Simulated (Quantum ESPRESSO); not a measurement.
**Relaxation of cell and atoms of NiTe2 (part 1 of 2)**

System: NiTe2 (3 atoms in the cell).
Method: Kohn-Sham DFT of a periodic cell, PBEsol, PseudoDojo 0.4.1 SR PBEsol standard, spin-polarised (Quantum ESPRESSO 7.5).

The structure derives from an entry of the Crystallography Open Database.

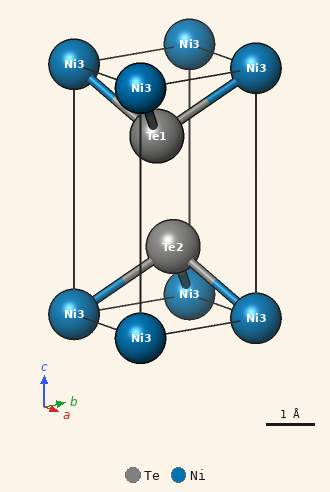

Figure 1. The structure (ball-and-stick view of the cell of the calculation, seen slightly off an axis; atoms are numbered from 1 in the order of the input). An atom can appear more than once, as a periodic image. Near neighbours in the periodic cell (some may lie outside the picture): Te has 3 Ni at 2.59 Å; Ni has 6 Te at 2.59 Å.

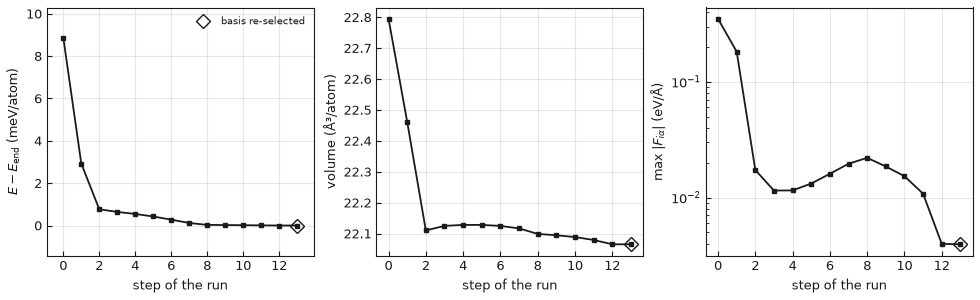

Figure 2. Progress of the relaxation, step by step (steps are counted from 0).

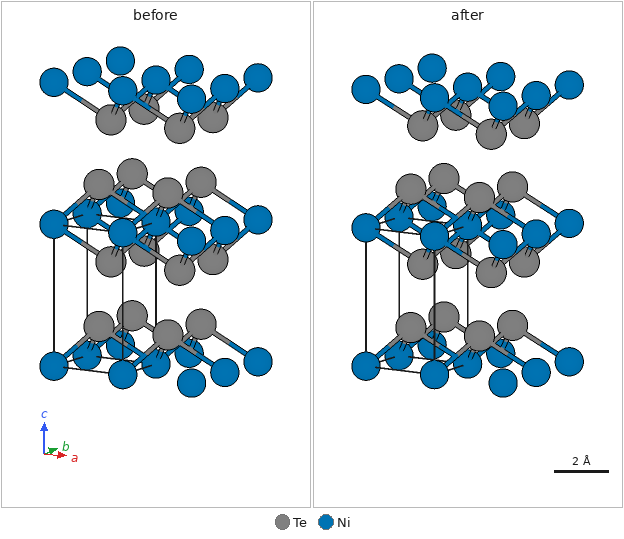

Figure 3. Before (left) and after (right) the relaxation, at one scale (ball-and-stick view of the cell of the calculation, repeated 2 × 2 × 2, seen slightly off an axis). The largest moves relative to the cell, 0.009 Å, are those of Te1 and Te2. Ni stays in place. The volume changes by −3.2 %, with a = b 3.861 → 3.847 Å (−0.4 %), c 5.297 → 5.165 Å (−2.5 %). Among the contacts that change: Te1–Ni3 2.593 → 2.564 Å. The space group stays P-3m1 (No. 164). The energy falls by 8.9 meV per atom in 12 geometry steps. The largest force component goes from 0.35 to 0.0039 eV/Å. (Atoms are counted from 1 in the order of the input.)

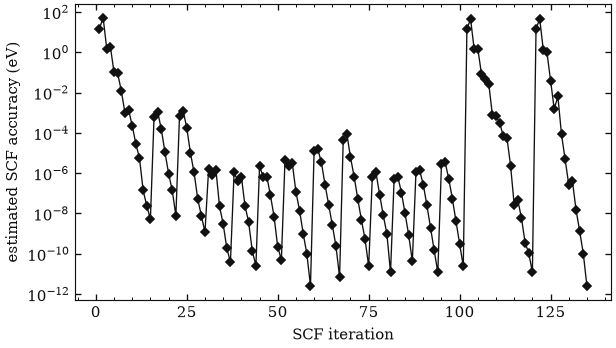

Figure 4. Convergence of the self-consistent field: estimated SCF accuracy against the iteration. The field takes 135 iterations in all.

The input that produced these results follows, with the program's output.

The input
```
&CONTROL
  calculation = 'vc-relax'
  prefix = 'pwscf'
  outdir = './tmp'
  pseudo_dir = './pseudo'
  tprnfor = .true.
  tstress = .true.
  disk_io = 'low'
  nstep = 40
  forc_conv_thr = 0.0004
  etot_conv_thr = 1d-05
/
&SYSTEM
  ibrav = 0
  nat = 3
  ntyp = 2
  ecutwfc = 98
  nbnd = 37
  occupations = 'smearing'
  smearing = 'fd'
  degauss = 0.00367493
  nspin = 2
  starting_magnetization(1) = 0
  starting_magnetization(2) = 0.0556
/
&ELECTRONS
  conv_thr = 6d-10
  electron_maxstep = 120
  mixing_beta = 0.3
/
&IONS
  ion_dynamics = 'bfgs'
/
&CELL
  cell_dynamics = 'bfgs'
  press = 0
  press_conv_thr = 0.3
/
ATOMIC_SPECIES
Te   127.6000 Te.upf
Ni    58.6934 Ni.upf
CELL_PARAMETERS bohr
   7.2962325672    0.0000000000    0.0000000000
  -3.6481162836    6.3187227551    0.0000000000
   0.0000000000    0.0000000000   10.0098792821
ATOMIC_POSITIONS bohr
Te     3.6481162840    2.1062409181    7.5074094616
Te    -0.0000000004    4.2124818369    2.5024698205
Ni     0.0000000000    0.0000000000    0.0000000000
K_POINTS automatic
4 4 3 0 0 0
```

Command:
```bash
OMP_NUM_THREADS=1 pw.x -in pw.in > pw.out
```

What the program printed
```
This program is part of the open-source Quantum ESPRESSO suite
     for quantum simulation of materials; please cite
         "P. Giannozzi et al., J. Phys.:Condens. Matter 21 395502 (2009);
         "P. Giannozzi et al., J. Phys.:Condens. Matter 29 465901 (2017);
         "P. Giannozzi et al., J. Chem. Phys. 152 154105 (2020);
          URL
     in publications or presentations arising from this work. More details at

     Message from routine setup:
     using ibrav=0 with symmetry is DISCOURAGED, use correct ibrav instead

     G-vector sticks info
     --------------------
     sticks:   dense  smooth     PW     G-vecs:    dense   smooth      PW
     Sum        1417    1417    397                60423    60423    8829

     Using Slab Decomposition

     bravais-lattice index     =            0
     lattice parameter (alat)  =       7.2962  a.u.
     unit-cell volume          =     461.4842 (a.u.)^3
     number of atoms/cell      =            3
     number of atomic types    =            2
     number of electrons       =        50.00
     number of Kohn-Sham states=           37
     kinetic-energy cutoff     =      98.0000  Ry
     charge density cutoff     =     392.0000  Ry
     scf convergence threshold =      6.0E-10
     mixing beta               =       0.3000
     number of iterations used =            8  plain     mixing
     energy convergence thresh.=      1.0E-05
     force convergence thresh. =      4.0E-04
     press convergence thresh. =      3.0E-01
     Exchange-correlation= PBESOL
                           (   1   4  10   8   0   0   0)
     nstep                     =           40

     celldm(1)=   7.296233  celldm(2)=   0.000000  celldm(3)=   0.000000
     celldm(4)=   0.000000  celldm(5)=   0.000000  celldm(6)=   0.000000

     crystal axes: (cart. coord. in units of alat)
               a(1) = (   1.000000   0.000000   0.000000 )
               a(2) = (  -0.500000   0.866025   0.000000 )
               a(3) = (   0.000000   0.000000   1.371924 )

     reciprocal axes: (cart. coord. in units 2 pi/alat)
               b(1) = (  1.000000  0.577350 -0.000000 )
               b(2) = (  0.000000  1.154701  0.000000 )
               b(3) = (  0.000000 -0.000000  0.728903 )

     PseudoPot. # 1 for Te read from file:
     Te.upf
     Pseudo is Norm-conserving + core correction, Zval = 16.0
     Generated using ONCVPSP code by D. R. Hamann
     Using radial grid of 1294 points,  6 beta functions with:
                l(1) =   0
                l(2) =   0
                l(3) =   1
                l(4) =   1
                l(5) =   2
                l(6) =   2

     PseudoPot. # 2 for Ni read from file:
     Ni.upf
     Pseudo is Norm-conserving + core correction, Zval = 18.0
     Generated using ONCVPSP code by D. R. Hamann
     Using radial grid of 1356 points,  6 beta functions with:
                l(1) =   0
                l(2) =   0
                l(3) =   1
                l(4) =   1
                l(5) =   2
                l(6) =   2

     atomic species   valence    mass     pseudopotential
     Te               16.00   127.60000     Te( 1.00)
     Ni               18.00    58.69340     Ni( 1.00)

     Starting magnetic structure
     atomic species   magnetization
     Te              0.000
     Ni              0.056

     12 Sym. Ops., with inversion, found

   Cartesian axes

     site n.     atom                  positions (alat units)
         1        Te     tau(   1) = (   0.5000000   0.2886751   1.0289433  )
         2        Te     tau(   2) = (  -0.0000000   0.5773503   0.3429811  )
         3        Ni     tau(   3) = (   0.0000000   0.0000000   0.0000000  )

     number of k points=     9  Fermi-Dirac smearing, width (Ry)=  0.0037
                       cart. coord. in units 2pi/alat
        k(    1) = (   0.0000000   0.0000000   0.0000000), wk =   0.0208333
        k(    2) = (   0.0000000   0.0000000   0.2429677), wk =   0.0416667
        k(    3) = (   0.0000000   0.2886751   0.0000000), wk =   0.1250000
        k(    4) = (   0.0000000   0.2886751   0.2429677), wk =   0.1250000
        k(    5) = (   0.0000000  -0.5773503   0.0000000), wk =   0.0625000
        k(    6) = (   0.0000000  -0.5773503   0.2429677), wk =   0.1250000
        k(    7) = (   0.2500000   0.4330127   0.0000000), wk =   0.1250000
        k(    8) = (   0.2500000   0.4330127   0.2429677), wk =   0.2500000
        k(    9) = (   0.0000000   0.2886751  -0.2429677), wk =   0.1250000

     Dense  grid:    60423 G-vectors     FFT dimensions: (  45,  45,  64)

     Generating pointlists ...
     new r_m :   0.2770 (alat units)  2.0211 (a.u.) for type    1
     new r_m :   0.2770 (alat units)  2.0211 (a.u.) for type    2

     Initial potential from superposition of free atoms

     starting charge      49.9994, renormalised to      50.0000
     Starting wfcs are   28 randomized atomic wfcs +    9 random wfcs

     Self-consistent Calculation

     iteration #  1     ecut=    98.00 Ry     beta= 0.30
     Davidson diagonalization with overlap
     ethr =  1.00E-02,  avg # of iterations =  6.1

     total energy              =    -753.72057727 Ry
     estimated scf accuracy    <       1.07978754 Ry

     total magnetization       =     0.01 Bohr mag/cell
     absolute magnetization    =     0.20 Bohr mag/cell

     iteration #  2     ecut=    98.00 Ry     beta= 0.30
     Davidson diagonalization with overlap
     ethr =  2.16E-03,  avg # of iterations =  2.1

     total energy              =    -753.69005950 Ry
     estimated scf accuracy    <       3.80665147 Ry

     total magnetization       =     0.19 Bohr mag/cell
     absolute magnetization    =     0.44 Bohr mag/cell

     iteration #  3     ecut=    98.00 Ry     beta= 0.30
     Davidson diagonalization with overlap
     ethr =  2.16E-03,  avg # of iterations =  2.0

     total energy              =    -754.04672550 Ry
     estimated scf accuracy    <       0.11381844 Ry

     total magnetization       =     0.07 Bohr mag/cell
     absolute magnetization    =     0.24 Bohr mag/cell

     iteration #  4     ecut=    98.00 Ry     beta= 0.30
     Davidson diagonalization with overlap
     ethr =  2.28E-04,  avg # of iterations =  2.1

     total energy              =    -754.06860387 Ry
     estimated scf accuracy    <       0.13765327 Ry

     total magnetization       =     0.15 Bohr mag/cell
     absolute magnetization    =     0.24 Bohr mag/cell

     iteration #  5     ecut=    98.00 Ry     beta= 0.30
     Davidson diagonalization with overlap
     ethr =  2.28E-04,  avg # of iterations =  1.0

     total energy              =    -754.07503561 Ry
     estimated scf accuracy    <       0.00769750 Ry

     total magnetization       =     0.10 Bohr mag/cell
     absolute magnetization    =     0.18 Bohr mag/cell

     iteration #  6     ecut=    98.00 Ry     beta= 0.30
     Davidson diagonalization with overlap
     ethr =  1.54E-05,  avg # of iterations =  2.6

     total energy              =    -754.07445138 Ry
     estimated scf accuracy    <       0.00677445 Ry

     total magnetization       =     0.09 Bohr mag/cell
     absolute magnetization    =     0.14 Bohr mag/cell

     iteration #  7     ecut=    98.00 Ry     beta= 0.30
     Davidson diagonalization with overlap
     ethr =  1.35E-05,  avg # of iterations =  1.0

     total energy              =    -754.07464395 Ry
     estimated scf accuracy    <       0.00086010 Ry

     total magnetization       =     0.06 Bohr mag/cell
     absolute magnetization    =     0.09 Bohr mag/cell

     iteration #  8     ecut=    98.00 Ry     beta= 0.30
     Davidson diagonalization with overlap
     ethr =  1.72E-06,  avg # of iterations =  5.7

     total energy              =    -754.07470739 Ry
     estimated scf accuracy    <       0.00007617 Ry

     total magnetization       =     0.05 Bohr mag/cell
     absolute magnetization    =     0.08 Bohr mag/cell

     iteration #  9     ecut=    98.00 Ry     beta= 0.30
     Davidson diagonalization with overlap
     ethr =  1.52E-07,  avg # of iterations =  2.0

     total energy              =    -754.07475247 Ry
     estimated scf accuracy    <       0.00009971 Ry

     total magnetization       =     0.02 Bohr mag/cell
     absolute magnetization    =     0.04 Bohr mag/cell

     iteration # 10     ecut=    98.00 Ry     beta= 0.30
     Davidson diagonalization with overlap
     ethr =  1.52E-07,  avg # of iterations =  1.0

     total energy              =    -754.07474634 Ry
     estimated scf accuracy    <       0.00001717 Ry

     total magnetization       =     0.02 Bohr mag/cell
     absolute magnetization    =     0.03 Bohr mag/cell

[... 115 further cycles ...]
     iteration #  6     ecut=    98.00 Ry     beta= 0.30
     Davidson diagonalization with overlap
     ethr =  5.68E-06,  avg # of iterations =  2.3

     total energy              =    -754.07667061 Ry
     estimated scf accuracy    <       0.00010769 Ry

     total magnetization       =     0.00 Bohr mag/cell
     absolute magnetization    =     0.00 Bohr mag/cell

     iteration #  7     ecut=    98.00 Ry     beta= 0.30
     Davidson diagonalization with overlap
     ethr =  2.15E-07,  avg # of iterations =  2.9

     total energy              =    -754.07666669 Ry
     estimated scf accuracy    <       0.00047820 Ry

     total magnetization       =     0.00 Bohr mag/cell
     absolute magnetization    =     0.00 Bohr mag/cell

     iteration #  8     ecut=    98.00 Ry     beta= 0.30
     Davidson diagonalization with overlap
     ethr =  2.15E-07,  avg # of iterations =  2.0

     total energy              =    -754.07669941 Ry
     estimated scf accuracy    <       0.00000614 Ry

     total magnetization       =     0.00 Bohr mag/cell
     absolute magnetization    =     0.00 Bohr mag/cell

     iteration #  9     ecut=    98.00 Ry     beta= 0.30
     Davidson diagonalization with overlap
     ethr =  1.23E-08,  avg # of iterations =  1.0

     total energy              =    -754.07669974 Ry
     estimated scf accuracy    <       0.00000036 Ry
```

Cost: the PBEsol cell relaxation behind this (3 atoms in its input) took 11 min on one thread of Intel Xeon Platinum 8581C (Emerald Rapids). The host was shared with other jobs, which can slow a run.
